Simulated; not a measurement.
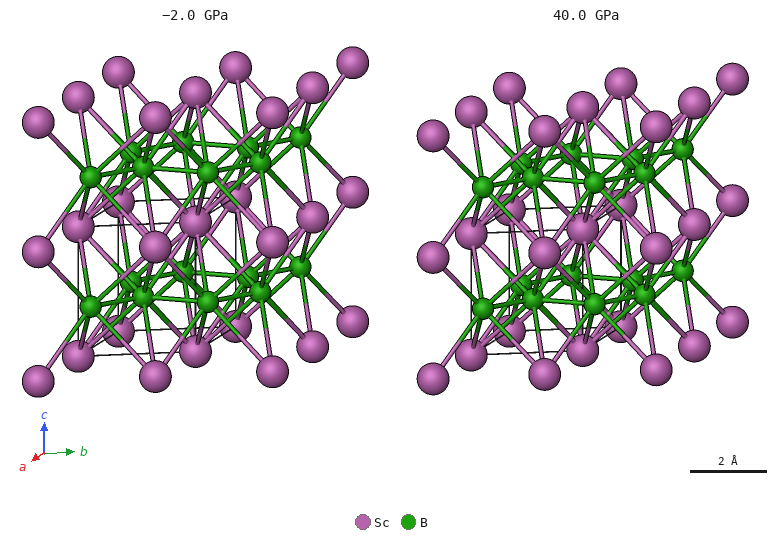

Crystalline ScB$_{2}$ (set up in P6/mmm), relaxed (cell and atoms) at several target pressures. The picture shows the first and the last member. The picture is a ball-and-stick view of the cell of the calculation, repeated 2 × 2 × 2 with one cell outlined, seen slightly off an axis.

Computed with an electronic-structure code: DFT PBEsol, scalar-relativistic, plane waves, PAW. (plane-wave cutoff 420 eV; k-point mesh 15 × 15 × 12 at −2.0 to 20.0, 18 × 18 × 12 at 40.0 GPa; occupations gaussian; smearing width 0.1 eV; no spin polarisation; cell and atoms relaxed; force threshold 0.008 eV/Å)

```json
{"pressure (GPa)": "−2.0", "volume (Å³/atom)": "9.930", "a (Å)": "3.136", "c (Å)": "3.498"}
{"pressure (GPa)": "0.0", "volume (Å³/atom)": "9.828", "a (Å)": "3.126", "c (Å)": "3.484"}
{"pressure (GPa)": "2.0", "volume (Å³/atom)": "9.731", "a (Å)": "3.117", "c (Å)": "3.470"}
{"pressure (GPa)": "5.0", "volume (Å³/atom)": "9.594", "a (Å)": "3.104", "c (Å)": "3.450"}
{"pressure (GPa)": "10.0", "volume (Å³/atom)": "?", "a (Å)": "?", "c (Å)": "?"}
{"pressure (GPa)": "20.0", "volume (Å³/atom)": "9.022", "a (Å)": "3.047", "c (Å)": "3.367"}
{"pressure (GPa)": "40.0", "volume (Å³/atom)": "8.451", "a (Å)": "2.986", "c (Å)": "3.283"}
```

Fill in the missing row.

Answer. Murnaghan's form V = V₀(1 + B′P/B₀)^(−1/B′), with V₀ = 9.828 Å³ from the row at zero pressure, fits the other rows with B₀ = 199 GPa and B′ = 3.63 (largest miss 0.001 Å³). At 10.0 GPa it gives 9.828 × (1 + 3.63 × 10.0/199)^(−1/3.63) = 9.385 Å³ per atom. The calculation gives 9.385 Å³/atom (a = 3.083 Å, c = 3.420 Å). The estimate is right to the digits shown. From the first member to the last: Sc–Sc 3.498 → 3.283 Å, Sc–Sc 3.136 → 2.986 Å, B–Sc 2.517 → 2.381 Å.

The whole series:

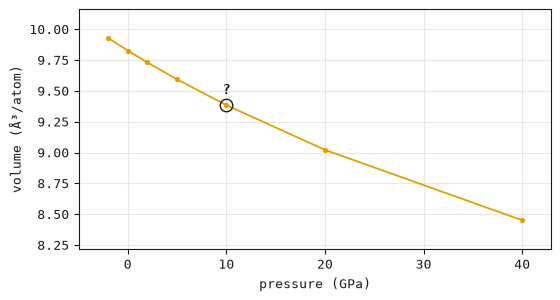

Run times: 7 of the runs behind this (inputs of 3 atoms) needed 11 to 96 s of wall time each (median 15 s), on one thread of AMD EPYC 7571 (where recorded). Among them: PBEsol cell relaxation, 96 s. Launch command of the longest: `dft run input.yaml --threads 1 --pin off --max-ram 2560MiB --backend cpu --events-out ev --progress --plain --runs-dir out`. Some hosts were shared, so the times are rough. The program was a development build.
